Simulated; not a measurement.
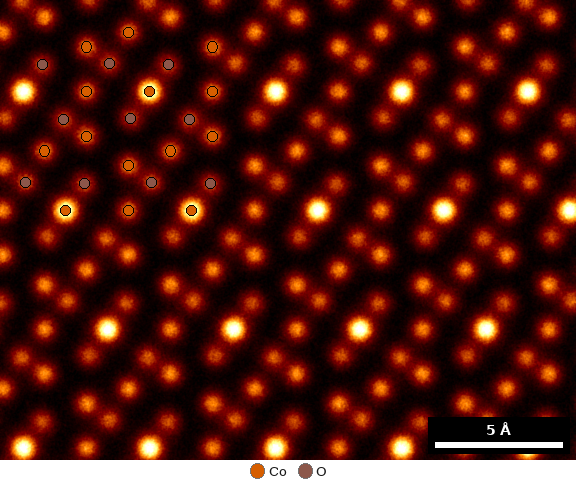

Integrated-DPC-like image of Co3O4 (Fd-3m, No. 227) along [110]. Simulated as the projected potential of neutral atoms (B = 0.5 Å²) blurred by a 0.50 Å probe, the thin-sample limit of integrated differential phase contrast. Shot noise was added. Structure used: the geometry given to an electronic-structure calculation, possibly off equilibrium.

Coloured dots in one corner mark the columns of the model.

### Describe what the image shows.

The columns repeat on a centred rectangular net of 5.73 × 8.11 Å (plane group c2mm). The brightest columns hold 2 Co per repeat; in falling brightness follow 1 Co (about 50 %), 2 O (about 40 %). Brightness is counted from the darkest point of the image. The closest visible columns (Co and O) are 1.12 Å apart in projection. Along the beam the structure repeats every 5.73 Å (by the cell; the image doesn't show it).

```json
{"column": "Co", "atoms along the beam per repeat": "2 Co", "peak brightness": "100 %"}
{"column": "Co", "atoms along the beam per repeat": "1 Co", "peak brightness": "50 %"}
{"column": "O", "atoms along the beam per repeat": "2 O", "peak brightness": "40 %"}
```

Cost: the calculation behind this (14 atoms in its input) took 11 s on 2 threads of Arm Neoverse V1, with a peak memory of 0.53 GiB. Launch command: `dft run input.yaml --threads 2 --pin off --max-ram 5120MiB --backend cpu --events-out ev --progress --plain --runs-dir out`. The host was shared with other jobs. The program was a development build.
